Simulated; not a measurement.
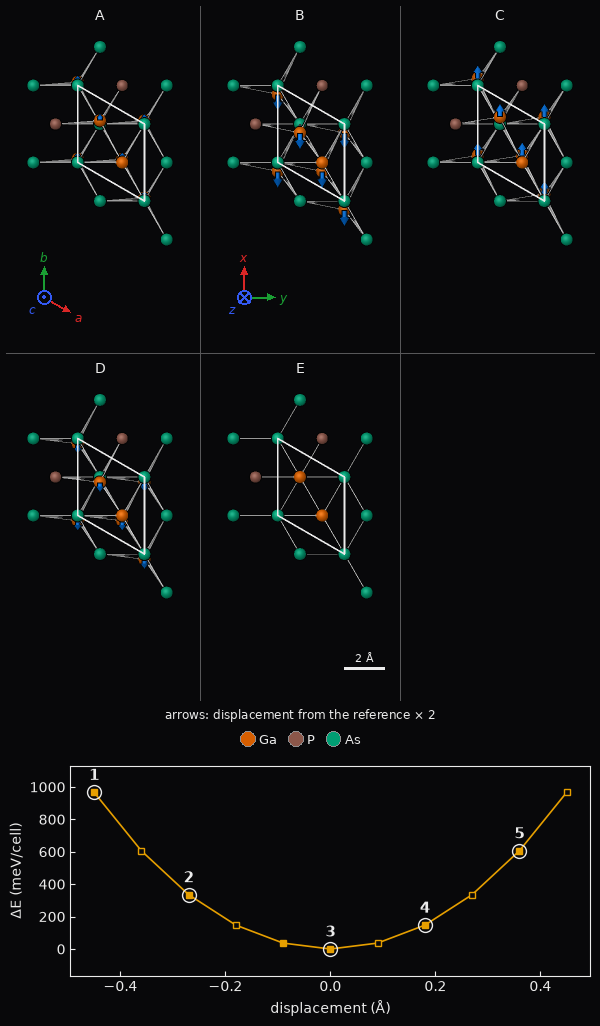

Energy scan for a crystal of Ga2AsP (R3m), in which a Ga atom (one in each cell of 4 atoms) is moved along Cartesian [1 0 0], all else fixed. The frames are shuffled; the numbered points of the plot belong to them. Hollow markers are points alike by symmetry, not computed again. A ball-and-stick model of the conventional cell (3 times the calculation's cell), seen along the c axis. Blue arrows: displacements from the reference. Lengths and directions refer to the drawn axes.

Method: DFT r2SCAN, scalar-relativistic, plane waves, PAW. Set-up: plane-wave cutoff 500 eV; k-point mesh 12 × 12 × 12; occupations gaussian; smearing width 0.05 eV; no spin polarisation. Energies (free energies at the smearing named) are counted from the cell as listed in its source, which wasn't relaxed.

Q: Which frame belongs to which numbered point?

A: Point 1 is frame B (the displacement −0.45 Å, 966 meV/cell); 2 is frame D (the displacement −0.27 Å, 335 meV/cell); 3 is frame E (the displacement 0.00 Å, 0 meV/cell); 4 is frame A (the displacement 0.18 Å, 147 meV/cell); 5 is frame C (the displacement 0.36 Å, 606 meV/cell). Of the computed points the lowest is at the displacement 0.00 Å, 0 meV/cell. The end points stand at 966 meV/cell (−0.45 Å) and 966 meV/cell (0.45 Å). A fit over the points gives a curvature at zero of about 9.1 eV/Å². The well is symmetric. At the highest point the shortest interatomic distance is 2.04 Å, against 2.36 Å in the reference. The distortion takes the space group from R3m to P1.

Time and hardware: 5 of the runs behind this (r2SCAN single point; inputs of 4 atoms) took 2.9 to 3.3 min of wall time each (median 3.2 min), on 2 threads of Arm Neoverse V2. Launch command: `dft run input.yaml --threads 2 --pin off --max-ram 5120MiB --backend cpu --events-out ev --progress --plain --runs-dir out`. The hosts were shared with other jobs. The program was a development build.
